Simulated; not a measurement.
Run report: WN2, geometry relaxation

The run: geometry relaxation of WN2 (R-3m, 3 atoms in the cell). Method and program: DFT PBE+D3(BJ), scalar-relativistic, plane waves, PAW, no spin polarisation.

The structure derives from an entry of the Crystallography Open Database.

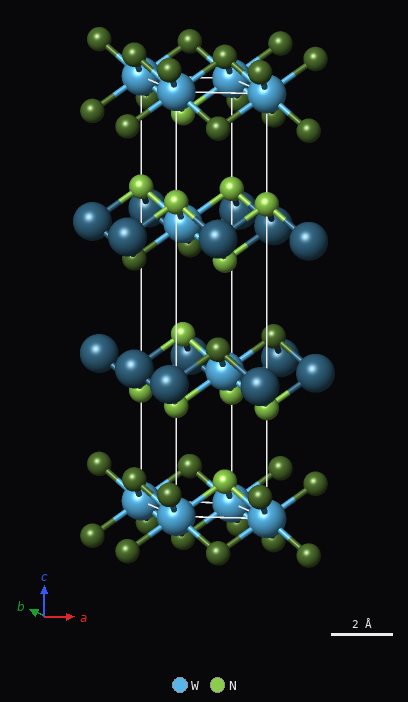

Figure 1. The structure as given in the input (ball-and-stick view of the cell 3 times as large as that of the calculation, set on its symmetry axes, seen at an oblique angle; neighbours outside the cell are drawn fainter). Near neighbours in the crystal (not all of them lie inside the picture): W has 6 N at 2.02 Å; N has 3 W at 2.02 Å.

### Input
```yaml
crystal:
  lattice:
    - [1.5031264451, 0.8678304577, 4.7391101698]
    - [-1.5031264451, 0.8678304577, 4.7391101698]
    - [0.0, -1.7356609154, 4.7391101698]
  atoms:
    - { symbol: W, position: [0.0, 0.0, 0.0] }
    - { symbol: "N", position: [0.26015068, 0.26015068, 0.26015068] }
    - { symbol: "N", position: [0.73984932, 0.73984932, 0.73984932] }
basis:
  ecutwfc: 520.0
kpoints:
  mp_grid: { grid: [15, 15, 15] }
hamiltonian:
  xc: pbe
  dispersion: d3bj
scf:
  occupations: { method: gaussian, width: 0.01 }
output:
  forces: true
  stress: true
  eigenvalues: true
  write_density: true
  write_potential: true
  elf: true
  volumetric_format: npy
relax:
  adjacent_minimum: "off"
  f_tol: 0.005
  max_steps: 80
  cell: { stress_tol: 0.05 }
```

Launch command:
```bash
dft run input.yaml --threads 1 --pin off --max-ram 2048MiB --backend cpu --events-out ev --progress --plain --runs-dir out
```

### Log
```
basis.fft_grid_basis auto: the FFT boxes are laid along the combinations [[1, -1, 0], [0, 1, 0], [0, -1, 1]] of the cell's own vectors, 3.006, 5.047 and 3.006 Å long. The dense box has 24×40×24 points. Along the cell's own vectors, as sized, it would have 40×40×40, 2.78 times as many. Of the 12 symmetry operations that the crystal satisfies within crystal.symmetry.tolerance (time reversal apart; of a slab, those that keep its plane) the dense box along the cell's own vectors carries 12, and the one as laid loses 8 of those. basis.fft_grid_basis: typed keeps the cell's own vectors: state it where this run's energies or levels are differenced outside the engine with another run's, or held beside a run that keeps those vectors. Those combinations have planes normal to reciprocal vector 3, as the cell's own vectors have. Each planar average written beside output.write_density, output.write_potential has a row for each plane of the box: 24. The volumetric files lie along those combinations, not along the cell's own vectors: a cube or XSF file states them, and fields.json those of NumPy files.
Engine: dft, x86_64-unknown-linux-gnu
Pseudopotentials: kind: paw
Pseudopotential: W, paw, valence charge 14, recommended cutoff 420 eV (normal), W.paw
Pseudopotential: N, paw, valence charge 5, recommended cutoff 420 eV (normal), N.paw
Functional definition: PBE
  parameter kappa = 0.804
  parameter beta = 0.06672455060314922
  exchange = pbe_x(kappa = kappa, mu = beta*pi^2/3)
  correlation = pbe_c(beta = beta)
Crystal: 3 atoms, lattice volume = 37.092 Å³
Basis set: ecut = 520 eV, 1013 PW (Γ), FFT grids on a1−a2, a2, −a2+a3, exchange–correlation on 48×80×48 points (8 copies of the dense FFT grid, shifted against one another)
Bands: 16, of which v1, the nominal top of the filled ones, is band 12 counted from 1 (11 counted from 0)
Symmetry: 12 space group operations
Space group: R-3m (ITA 166), of the structure as read, at distance tolerance 3.3e-5 Å
k-points: 344 of 3375
Non-local potential: W, projectors of the file, l = 0: 3, l = 1: 2, l = 2: 2, l = 3: 1
Non-local potential: N, projectors of the file, l = 0: 2, l = 1: 2, l = 2: 1
PAW form: soft (Blöchl's): semilocal exchange-correlation on the pseudo side does not see the compensation charge
PAW one-centre angular grid: W, 590 points (default); XC on 64 Gauss nodes
PAW one-centre angular grid: N, 110 points (default); XC on 64 Gauss nodes
Initial density: superposition of atomic densities (neutral atoms: chi_scale 0, normalization atom), corrected by the library's trained network
Initial wavefunctions: pseudopotential atomic-orbital guess
Functional: x = pbe(κ = 0.804, μ = 0.2195149727645171), c = pbe(β = 0.06672455060314922)
SCF iter   1: F=—  HF=-11153.171436 eV  |F-HF|=—  |Δ(HF+E_count)|=         —  Δρ=1.07e-2  dr2=4.88e-2  ethr=1.77e-3  ⟨swp⟩=6.1  Hψ=31388  notcnv=0
preconditioner: auto → none  [insulator: Δε(μ)=0.240 eV  Ē_g=9.811 eV  σ=0.010 eV  W_gap=1.00  n_scr=8 (ndim 8)  ℏωp=24.4 eV  f_vac=0.062  D(μ)=0.00/eV (n_scr^D=0)  ε∞_Penn≈7.2]
SCF iter   2: F=—  HF=-11153.174641 eV  |F-HF|=—  |Δ(HF+E_count)|=   3.20e-3  Δρ=1.33e-2  dr2=9.13e-2  ethr=2.03e-4  ⟨swp⟩=3.0  Hψ=12429  notcnv=0
preconditioner: auto → LDOS  [metal: Δε(μ)=0.005 eV  Ē_g=9.701 eV  σ=0.010 eV  W_gap=0.30  n_scr=8 (ndim 8)  ℏωp=24.4 eV  f_vac=0.057  D(μ)=1.07/eV (n_scr^D=2)  β→1.0]
SCF iter   3: F=—  HF=-11153.161588 eV  |F-HF|=—  |Δ(HF+E_count)|=   1.31e-2  Δρ=2.05e-3  dr2=6.70e-4  ethr=2.03e-4  ⟨swp⟩=2.0  Hψ=8601  notcnv=0
SCF iter   4: F=—  HF=-11153.161724 eV  |F-HF|=—  |Δ(HF+E_count)|=   1.35e-4  Δρ=4.74e-4  dr2=6.22e-5  ethr=2.79e-6  ⟨swp⟩=2.0  Hψ=9511  notcnv=0
SCF iter   5: F=—  HF=-11153.161734 eV  |F-HF|=—  |Δ(HF+E_count)|=   1.05e-5  Δρ=1.35e-4  dr2=2.75e-6  ethr=2.59e-7  ⟨swp⟩=2.0  Hψ=7891  notcnv=0
SCF iter   6: F=—  HF=-11153.161739 eV  |F-HF|=—  |Δ(HF+E_count)|=   4.98e-6  Δρ=1.96e-5  dr2=1.35e-7  ethr=1.15e-8  ⟨swp⟩=2.0  Hψ=8307  notcnv=0
SCF iter   7: F=-11153.161739 eV  HF=-11153.161739 eV  |F-HF|=1.66e-8  |Δ(HF+E_count)|=   1.46e-8  Δρ=7.33e-6  dr2=2.30e-8  ethr=4.17e-10  ⟨swp⟩=10.5  Hψ=39321  notcnv=0
SCF 1 converged in 7 iterations: F = -11153.161739 eV  dr2 = 2.30e-8
  greatest PAW one-centre occupation: 1.000 electrons in one spin orbital (limit 2), on the W atom at site 0 (counted from 0), in its partial waves of l = 0
relax step   1: F+E_penalty+E_count = -11153.16173918 eV  Δ(F+E_penalty+E_count) = +0.000e0 eV  max|allowed force component| = 2.258e-3 eV/Å  Δτ_max = 0.0000 Å  P = -0.038 GPa  Ω = 37.092 Å³  (7 SCF iters, dr2 threshold 1.00e-7 eV, accepted)
Crystal: 3 atoms, lattice volume = 37.097 Å³
Initial density: handed on by an earlier stage of this run
Initial wavefunctions: those handed on with the density
iter 1 solved again at ethr=9.28e-9 eV; its pass at ethr=3.10e-3 eV (dr2=2.23e-6 eV) is discarded
SCF iter   1: F=—  HF=-11153.161741 eV  |F-HF|=—  |Δ(HF+E_count)|=         —  Δρ=5.85e-5  dr2=1.81e-6  ethr=9.28e-9  ⟨swp⟩=3.5  Hψ=40923  notcnv=0
preconditioner: auto → none  [insulator: Δε(μ)=0.112 eV  Ē_g=9.767 eV  σ=0.010 eV  W_gap=1.00  n_scr=8 (ndim 8)  ℏωp=24.4 eV  f_vac=0.057  D(μ)=0.00/eV (n_scr^D=0)  ε∞_Penn≈7.2]
SCF iter   2: F=—  HF=-11153.161741 eV  |F-HF|=—  |Δ(HF+E_count)|=   2.91e-7  Δρ=7.73e-5  dr2=3.10e-6  ethr=7.53e-9  ⟨swp⟩=2.1  Hψ=8066  notcnv=0
SCF iter   3: F=—  HF=-11153.161741 eV  |F-HF|=—  |Δ(HF+E_count)|=   5.26e-7  Δρ=1.79e-5  dr2=1.02e-7  ethr=7.53e-9  ⟨swp⟩=2.0  Hψ=7689  notcnv=0
SCF iter   4: F=-11153.161741 eV  HF=-11153.161741 eV  |F-HF|=2.99e-9  |Δ(HF+E_count)|=   5.80e-9  Δρ=6.17e-6  dr2=5.76e-9  ethr=3.36e-11  ⟨swp⟩=7.7  Hψ=36411  notcnv=0
SCF 2 converged in 4 iterations: F = -11153.161741 eV  dr2 = 5.76e-9
relax step   2: F+E_penalty+E_count = -11153.16174079 eV  Δ(F+E_penalty+E_count) = -1.607e-6 eV  max|allowed force component| = 7.102e-5 eV/Å  Δτ_max = 0.0003 Å  P = +0.014 GPa  Ω = 37.097 Å³  energy of the carried Pulay correction = -2.228e-7 eV  (4 SCF iters, dr2 threshold 8.06e-9 eV, accepted)
Initial wavefunctions: pseudopotential atomic-orbital guess (no wavefunctions were taken with the density)
iter 1 solved again at ethr=1.05e-7 eV; its pass at ethr=3.10e-3 eV (dr2=2.52e-5 eV) is discarded
SCF iter   1: F=—  HF=-11153.161741 eV  |F-HF|=—  |Δ(HF+E_count)|=         —  Δρ=6.19e-6  dr2=6.09e-9  ethr=1.05e-7  ⟨swp⟩=3.8  Hψ=48410  notcnv=0
eigensolver tolerance schedule: the retry pair's looser diagonalisation over-reported the residual by 4132.08 of it (diagonalisation noise at 0.16 of the residual, at the tolerance the schedule requests for it); recorded, not acted on — ethr = c·dr2/N_el stays at c = 1.0e-1
preconditioner: auto → none  [insulator: Δε(μ)=0.113 eV  Ē_g=9.768 eV  σ=0.010 eV  W_gap=1.00  n_scr=8 (ndim 8)  ℏωp=24.4 eV  f_vac=0.057  D(μ)=0.00/eV (n_scr^D=0)  ε∞_Penn≈7.2]
SCF iter   2: F=—  HF=-11153.161741 eV  |F-HF|=—  |Δ(HF+E_count)|=   3.85e-7  Δρ=4.28e-6  dr2=4.59e-9  ethr=2.54e-11  ⟨swp⟩=3.8  Hψ=13329  notcnv=0
SCF iter   3: F=—  HF=-11153.161741 eV  |F-HF|=—  |Δ(HF+E_count)|=  9.04e-10  Δρ=3.19e-6  dr2=4.56e-9  ethr=1.91e-11  ⟨swp⟩=2.0  Hψ=8180  notcnv=0
SCF iter   4: F=-11153.161741 eV  HF=-11153.161741 eV  |F-HF|=1.09e-11  |Δ(HF+E_count)|=  1.84e-10  Δρ=2.87e-7  dr2=2.38e-11  ethr=1.00e-12  ⟨swp⟩=6.6  Hψ=32981  notcnv=0
SCF 3 converged in 4 iterations: F = -11153.161741 eV  dr2 = 2.38e-11
relax step   3: F+E_penalty+E_count = -11153.16174098 eV  Δ(F+E_penalty+E_count) = -1.923e-7 eV  max|allowed force component| = 6.144e-5 eV/Å  Δτ_max = 0.0000 Å  P = +0.014 GPa  Ω = 37.097 Å³  stress off target by 2.01e-2 GPa  SCF on the basis re-selected at this cell (its energy is not comparable with the rows above)  (4 SCF iters)
```

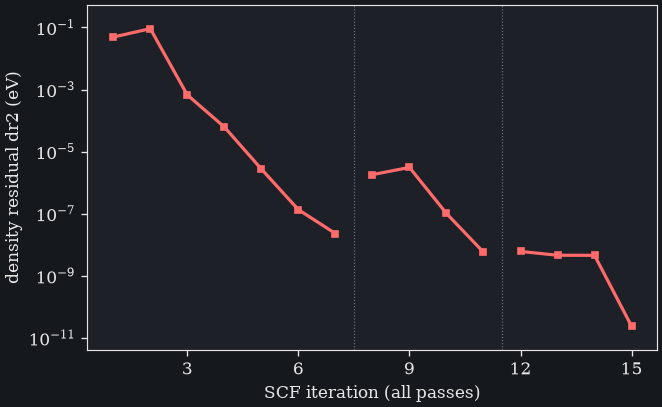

Figure 2. Convergence of the self-consistent field: density residual dr2 against the SCF iteration. The dotted lines part the SCF passes of the relaxation: geometry steps, rejected trials and re-solves on a re-selected basis. The passes take 7, 4 and 4 iterations.

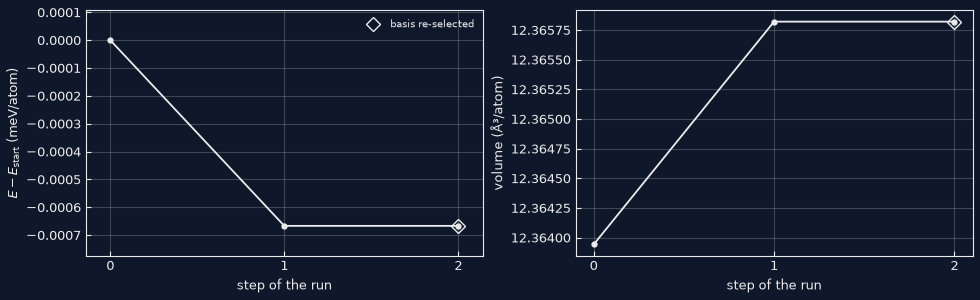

Figure 3. Progress of the relaxation, step by step (the first geometry is step 0 here and step 1 in the log). No atom moves by more than 0.005 Å relative to the cell. The space group stays R-3m (No. 166). Over 1 geometry step the energy falls by next to nothing (0.0 meV per atom). The largest force component goes from 0.0023 to under 0.0001 eV/Å. The pressure goes from −0.04 to 0.01 GPa. A last SCF at the same geometry on a re-selected plane-wave basis shifts the energy by next to nothing (0.0 meV per atom).

```
basis re-selected at this cell: Δ(F+E_penalty+E_count) = -1.923e-7 eV, ΔP = +0.000 GPa vs the last step (what re-selecting the basis moved, of the pressure what is left beyond the Pulay correction that the steps carried, after the strain that the cell walked since its last selection, with what the two solves' SCF thresholds leave and, on support functions, any second-order correction that the steps lacked; it is no measure of the basis error at this ecutwfc). This SCF's stress stands 2.01e-2 GPa from its target on what of the cell is left free (relax.cell.stress_tol is 5.00e-2 GPa) and its largest allowed force component is 6.14e-5 eV/Å (relax.f_tol is 5.00e-3 eV/Å): within both
SCF converged after 4 iterations
Free energy (F): -11153.161741 eV
Harris-Foulkes:  -11153.161741 eV  (|F-HF|=1.09e-11)
Internal energy: -11153.161741 eV  (E = F + TS)
E sigma→0 (E₀):  -11153.161741 eV
Fermi energy:    11.471178 eV
--- Per-component energies (eV) ---
  E_band       = -214.482675
  E_kinetic    = 707.300214
  E_local      = -1741.736910  (includes V_loc(G=0)·N_el)
  E_nonlocal   = 89.958165
  E_hartree    = 640.318600
  E_xc         = -385.693689
  E_vxc        = -389.458801  (∫ρ·V_xc dr)
  E_paw        = -8815.386998  (= ΣΔE_a)
  E_vpaw       = -161.182611  (= ΣTr[D̂ρ^β])
  E_aug_tail   = -0.000016  (compensation charges beyond the density's cutoff)
  E_ewald      = -1647.155157
  E_disp       = -0.765952  (pairwise vdW)
  E_smearing   = -0.000000  (= −TS)
  E_closure    = 0.000000  (closes the sum)
  Σ components = -11153.161741   (vs F -11153.161741, Δ=0.00e0)
--- Forces (eV/Å), atoms counted from 1 ---
  atom   1  W      0.00000000     0.00000000    -0.00000000
  atom   2  N      0.00000000     0.00000000     0.00006144
  atom   3  N      0.00000000    -0.00000000    -0.00006144
  max |Σ_I F_I| component: 0.00e0 eV/Å
--- Stress (GPa, compression-positive) ---
        0.020070       0.000000       0.000000
        0.000000       0.020070       0.000000
        0.000000       0.000000       0.002380
  P = ⅓ Tr σ = 0.0142 GPa (0.142 kbar)
--- Band table (eV; the first three rows and the last of 344) ---
  k-point 0: bands = ["-63.8373", "-28.0293", "-27.8320", "-27.8320", "-5.1118", "-1.3365", "4.9735", "5.4085", "5.4085", "11.0767", "11.1189", "11.1189", "11.5273", "11.5273", "14.7460", "18.9552"]
  k-point 1: bands = ["-63.8356", "-28.0244", "-27.8619", "-27.8385", "-5.0044", "-1.4356", "5.0671", "5.4585", "5.4901", "10.3569", "10.5633", "11.1280", "12.0670", "12.1197", "14.7635", "18.9223"]
  k-point 2: bands = ["-63.8307", "-28.0104", "-27.9457", "-27.8568", "-4.6984", "-1.6952", "5.2708", "5.6622", "5.7169", "9.3110", "9.9463", "11.2207", "12.5269", "12.8378", "14.8095", "18.3592"]
  k-point 343: bands = ["-63.8356", "-28.0256", "-27.8619", "-27.8385", "-4.8307", "-1.8271", "5.3870", "5.5171", "6.2954", "9.4550", "10.3435", "10.5120", "11.9489", "12.0966", "14.8661", "18.9767"]
--- Relaxed structure (2 steps of the walk, 2 accepted, 1 SCFs on fresh bases) ---
  F+E_penalty+E_count = -11153.16174098 eV   max|allowed force component| = 6.144e-5 eV/Å   (the final SCF, on the basis selected at the relaxed cell)
  cell:  # Å, volume = 37.0975 Å³
    - [1.5029413921455428, 0.8677236173314595, 4.740995577027181]
    - [-1.5029413921455428, 0.8677236173314595, 4.740995577027181]
    - [-1.285601374472362e-35, -1.7354472346629197, 4.740995577027181]
  atoms:
    - { symbol: W, position: [-1.270986574880902e-21, -1.2709865748809238e-21, -1.2709865748808134e-21] }
    - { symbol: N, position: [0.2601709839354951, 0.2601709839354951, 0.26017098393549504] }
    - { symbol: N, position: [0.7398290160645049, 0.7398290160645049, 0.7398290160645048] }
```

### Trajectory as extended XYZ (Å, eV, eV/Å), 3 frames, from step=1 to step=3
```
3
Lattice="1.5031 0.8678 4.7391 -1.5031 0.8678 4.7391 0.0000 -1.7357 4.7391" Properties=species:S:1:pos:R:3:forces:R:3 step=1 energy=-11153.16174 pressure_GPa=-0.04
W     0.0000    0.0000    0.0000    0.0000   0.0000   0.0000
N     0.0000    0.0000    3.6986    0.0000   0.0000   0.0023
N     0.0000    0.0000   10.5187    0.0000   0.0000  -0.0023
3
Lattice="1.5029 0.8677 4.7410 -1.5029 0.8677 4.7410 0.0000 -1.7354 4.7410" Properties=species:S:1:pos:R:3:forces:R:3 step=2 energy=-11153.16174 pressure_GPa=0.01
W     0.0000    0.0000    0.0000    0.0000   0.0000   0.0000
N     0.0000    0.0000    3.7004    0.0000   0.0000   0.0001
N     0.0000    0.0000   10.5226    0.0000   0.0000  -0.0001
3
Lattice="1.5029 0.8677 4.7410 -1.5029 0.8677 4.7410 0.0000 -1.7354 4.7410" Properties=species:S:1:pos:R:3:forces:R:3 step=3 energy=-11153.16174 pressure_GPa=0.01
W     0.0000    0.0000    0.0000    0.0000   0.0000   0.0000
N     0.0000    0.0000    3.7004    0.0000   0.0000   0.0001
N     0.0000    0.0000   10.5226    0.0000   0.0000  -0.0001
```

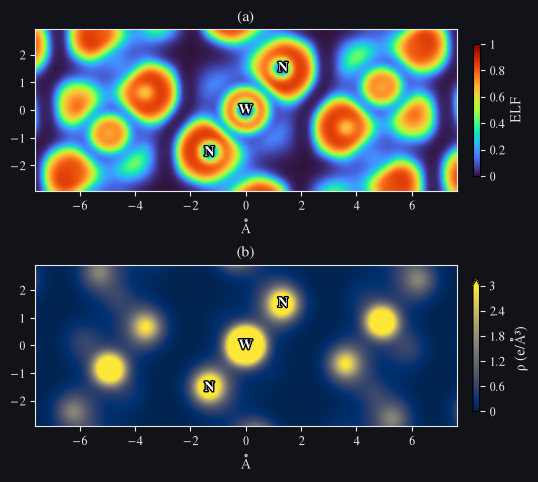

Figure 4. (a) electron localisation function; (b) valence charge density (pseudo) on the (111) plane of the conventional cell. Atoms in the plane: W and N. W–N (2.02 Å): ρ is about 0.93 e/Å³ halfway; the ELF peaks at about 0.80 in the valence shell of N, 0.6 Å from its nucleus, and drops to about 0.25 between the two atoms. Away from the nuclei the density in this plane falls to 0.01 e/Å³ at its lowest. The strong features right at W lie inside the PAW spheres (semicore, d or f shells) and say nothing about bonding. The fields are those of the smooth PAW valence density.

### Summary

- outcome: converged
- space group (tolerance 0.01 Å): R-3m (166)
- electrons treated: 24
- free energy: −11153.1617 eV
- Fermi energy: 11.471 eV
- gap on the k-point mesh: 0.11 eV
- pressure: 0.01 GPa
- final volume: 37.10 Å³
- largest force (length of the vector) at the end: under 0.001 eV/Å
- final cell: a = 5.049 Å, b = 5.049 Å, c = 5.049 Å, α = 34.64°, β = 34.64°, γ = 34.64°
- hardware: 1 thread of AMD EPYC (Zen 5), 32 GiB of memory available, shared host
- wall time: 16 s
- peak memory: 0.62 GiB

### Remarks

Spin–orbit coupling is left out, which matters for W.
